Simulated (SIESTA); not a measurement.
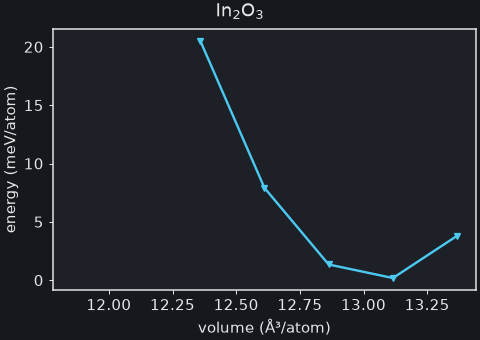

The picture above shows the energy against volume for In₂O₃, space group R-3c (No. 167).

Cell as given: a = 5.782 Å, b = 5.782 Å, c = 5.782 Å, α = 56.65°, β = 56.65°, γ = 56.65°; 10 atoms.

Method: DFT in numerical atomic orbitals with pseudopotentials, no spin polarisation; energies at scaled volumes of the given cell, shape and fractions fixed, counted from the fit's minimum, third-order Birch-Murnaghan fit (SIESTA 5.4.2). Level: PBEsol.

```json
{"setting": "k mesh", "value": "4×4×4"}
{"setting": "occupations", "value": "Fermi–Dirac"}
{"setting": "smearing width", "value": "0.05 eV"}
{"setting": "potentials", "value": "PseudoDojo 0.4 standard, converted to PSML, two zetas on semicore shells"}
{"setting": "program settings", "value": "basis DZP, mesh cutoff 800 Ry"}
```

The points at volume 11.85 Å³/atom and 12.11 Å³/atom are left out of the plot. What values does the calculation give there?

```
volume (Å³/atom)  energy (meV/atom)
           11.85              67.35
           12.11              40.12
```

Caveats: mulliken charges of long orbitals; the atomic fractions, and in a volume scan the shape, are frozen while scaling, which makes layered, chain and framework solids too stiff.

The PBEsol equation of state behind this (10 atoms in its input) took 51 min of wall time on one thread of Arm Neoverse V1. The host was shared with other jobs.
